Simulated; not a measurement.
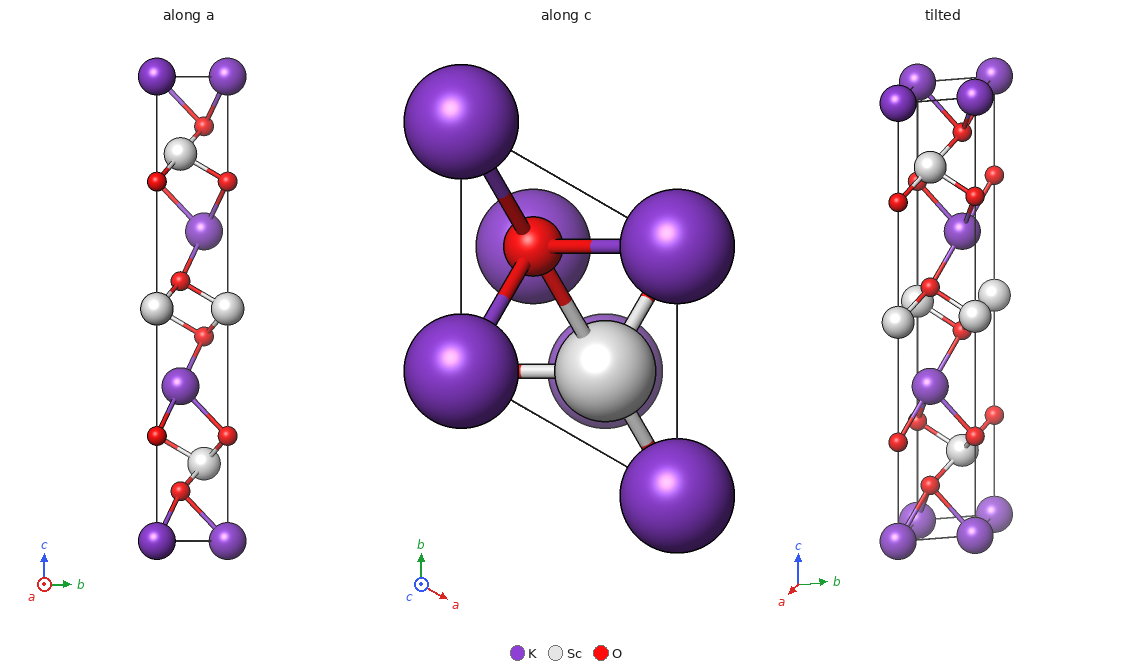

The figure gives a ball-and-stick picture of the atoms, viewed along the a axis, along the c axis and slightly off an axis. The parallelepiped is the conventional unit cell.

The cell is given by a = 3.221 Å, b = 3.221 Å, c = 18.323 Å, α = 90.00°, β = 90.00°, γ = 120.00°.

The bonds drawn are K–O up to 3.41 Å, O–Sc up to 2.72 Å (cut-off distances).

Read off the composition.

KScO$_{2}$. The cell holds 3 K, 3 Sc, 6 O, counting shared atoms by their share.

What lattice type does the structure have?

Rhombohedral (trigonal R) lattice; the crystal system is trigonal.

Identify the space group.

R-3m (No. 166), with K on 3a, Sc on 3b and O on 6c.

Does the bonding give isolated units, chains, sheets or a framework?

With all bonds counted the structure is a three-dimensional framework. Leaving out the bonds to K, what remains is ScO2 layers parallel to (001).

It goes back to a structure listed in the Materials Project. Earlier steps of the study may have refined or changed the cell and positions. It was run through an electronic-structure code as a DFT input.

At this level of theory the cell isn't at rest (stretched, at -7 GPa), so its distances can differ from those at equilibrium, the more so the softer the solid.

Timing: the LDA single point behind this (4 atoms in its input) needed 1.1 s of wall time on one thread (processor not recorded). The program was a development build.
